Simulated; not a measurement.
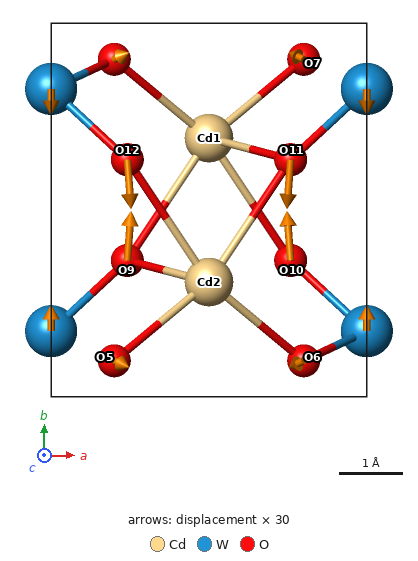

A relaxation of solid CdWO$_{4}$ (built on the measured structure type). The starting structure is drawn; orange arrows show the displacements (the part carried along by the change of the cell is left out), 30 times their true length.

Style: ball-and-stick. Shown: the cell of the calculation, along the c axis.

Computed with DFT, r2SCAN, plane waves, PAW.

The input:
```yaml
crystal:
  lattice:
    - [5.0803934599, 0.0, 0.0138048445]
    - [0.0, 6.0101675174, 0.0]
    - [-0.1180858691, 0.0, 5.1149963986]
  atoms:
    - { symbol: Cd, position: [0.5, 0.6926816195, 0.25] }
    - { symbol: Cd, position: [0.5, 0.3073183805, 0.75] }
    - { symbol: W, position: [0.0, 0.1757327087, 0.25] }
    - { symbol: W, position: [0.0, 0.8242672913, 0.75] }
    - { symbol: O, position: [0.1999871637, 0.0965235379, 0.9485193088] }
    - { symbol: O, position: [0.8000128363, 0.0965235379, 0.5514806912] }
    - { symbol: O, position: [0.8000128363, 0.9034764621, 0.0514806912] }
    - { symbol: O, position: [0.1999871637, 0.9034764621, 0.4485193088] }
    - { symbol: O, position: [0.241343711, 0.36506223, 0.3846206057] }
    - { symbol: O, position: [0.758656289, 0.36506223, 0.1153793943] }
    - { symbol: O, position: [0.758656289, 0.63493777, 0.6153793943] }
    - { symbol: O, position: [0.241343711, 0.63493777, 0.8846206057] }
kpoints:
  mp_grid: { grid: [4, 4, 4] }
hamiltonian:
  xc: r2scan
scf:
  occupations: { method: fermi_dirac, width: 0.02 }
relax:
  f_tol: 0.005
  cell: {}
output:
  write_density: true
  write_potential: true
  elf: true
  volumetric_format: npy
```

Run as
```bash
dft run input.yaml --threads 4 --pin off --max-ram 7372MiB --backend cpu --events-out ev --progress --plain --runs-dir out
```

> What did the optimiser do to the structure, and how much energy did it gain?

Over 6 accepted moves (7 points after the start) the energy falls by 95.1 meV per cell of the calculation. The largest force component goes from 0.31 to 0.0033 eV/Å. The pressure goes from −5.87 to 0.02 GPa. At 1 point the geometry stayed and the basis and grid were re-selected for the new cell (energy shift of 4.2 meV per cell of the calculation at most each time). The largest moves relative to the cell, 0.027 Å, are those of O9, O10, O11 and O12. O11 goes along −b. Largest moves by element: O 0.027 Å, W 0.014 Å, Cd 0.001 Å. The volume changes by −3.7 %, with a 5.080 → 5.035 Å (−0.9 %), b 6.010 → 5.896 Å (−1.9 %), c 5.116 → 5.069 Å (−0.9 %). Among the contacts that change: Cd1–O10 2.473 → 2.413 Å, Cd1–O7 2.241 → 2.215 Å, Cd1–O11 2.290 → 2.269 Å, W3–O7 2.168 → 2.150 Å. The space group stays P2/c (No. 13). The run took 2.7 min on 4 threads of Arm Neoverse N1 (shared host), peak memory 1.1 GiB.
